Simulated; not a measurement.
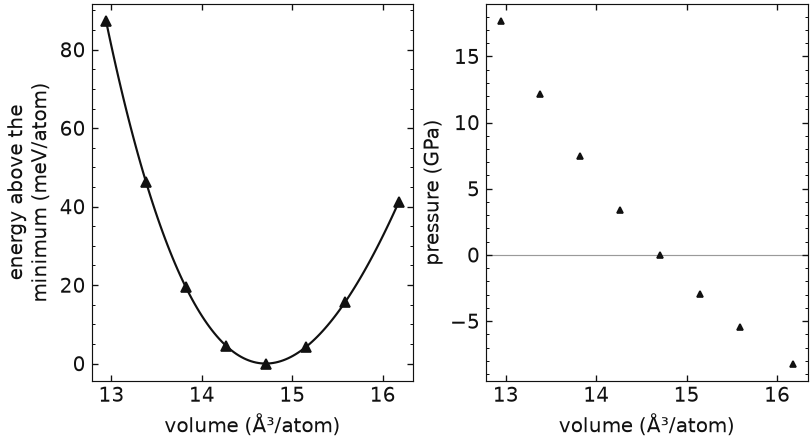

The plot gives the computed energy above the minimum and pressure against volume for Al₃Cu, space group Pm-3m (No. 221).

Starting cell:
```cif
data_structure
_symmetry_space_group_name_H-M 'P 1'
_symmetry_Int_Tables_number 1
_cell_length_a 3.8891
_cell_length_b 3.8891
_cell_length_c 3.8891
_cell_angle_alpha 90.000
_cell_angle_beta 90.000
_cell_angle_gamma 90.000
_cell_volume 58.82
loop_
_atom_site_label
_atom_site_type_symbol
_atom_site_fract_x
_atom_site_fract_y
_atom_site_fract_z
_atom_site_occupancy
Al1 Al 0.00000 0.50000 0.50000 1
Al2 Al 0.50000 0.00000 0.50000 1
Al3 Al 0.50000 0.50000 0.00000 1
Cu1 Cu 0.00000 0.00000 0.00000 1
```

Computed with an electronic-structure code: third-order Birch-Murnaghan fit to density functional energies at scaled volumes of the given relaxed cell, shape and atoms relaxed at each volume (as far as symmetry leaves them free); energies count from the fitted minimum; plane waves with PAW datasets, Γ-centred k mesh. Level: r2SCAN, no spin polarisation.

- wave cutoff: 500 eV
- k mesh: 12×12×12
- occupations: Gaussian
- smearing width: 0.1 eV

> Give the fitted equation-of-state parameters.

A third-order Birch–Murnaghan fit gives V0 = 14.70 Å³/atom, B0 = 106 GPa and B′ = 4.2.

> Read off the course of the pressure.

It falls from 17.64 GPa at volume 12.941 Å³/atom to −8.21 GPa at 16.177 Å³/atom, and changes sign near 14.70 Å³/atom.

> Is there a gap?

No, the levels on the k mesh show a metal at every point.

Wall times with 4 atoms in the input, where recorded: r2SCAN single point (7 runs), 5.1 to 27 s each; r2SCAN cell relaxation, 1.9 min. They ran on one thread of AMD EPYC 7571 or Intel Xeon 6975P-C (Granite Rapids). Launch command: `dft run input.yaml --threads 1 --pin off --max-ram 2560MiB --backend cpu --events-out ev --progress --plain --runs-dir out`. The times give a sense of scale, and aren't a controlled comparison. The hosts were shared, and the program was a development build.
